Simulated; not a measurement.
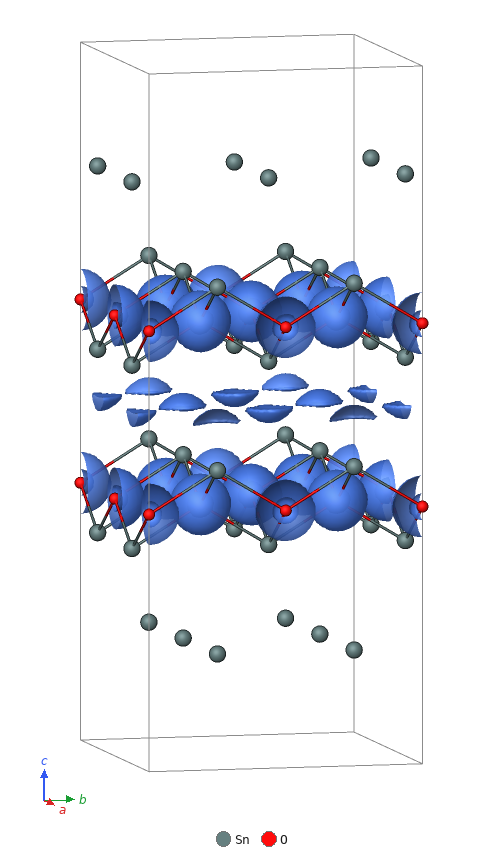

Figure 1: Sn3O2 (slab). Isosurface of the electron localisation function at 0.7 (blue), seen slightly off an axis. Core shells and regions of very low density are left out. Sticks mark near contacts.

Not relaxed (largest force 0.7 eV/Å).

Computed with an electronic-structure code, DFT PBE, scalar-relativistic, plane waves, PAW.

Core electrons are frozen (PAW), and the valence fields are smoothed inside the atomic spheres.

**What do the ELF domains correspond to?**

The surface consists of two lobes on Sn, pointing away from the bonds (lone pairs) and four regions wrapped around O (the valence shell of each), counted in one cell of 10 atoms. Counts are for one cell; the picture repeats the cell along the surface.

Values along some short contacts:
Sn–O (2.25 Å): the ELF peaks at about 0.85 in the valence shell of O, 0.6 Å from its nucleus, and is about 0.20 at the midpoint: no shared electron pair shows on this line.

The PBE single point behind this (10 atoms in its input) took 49 s of wall time on one thread of Intel Xeon Platinum 8259CL (Skylake/Cascade Lake), with a peak memory of 0.73 GiB. The host was shared with other jobs. The program was a development build.
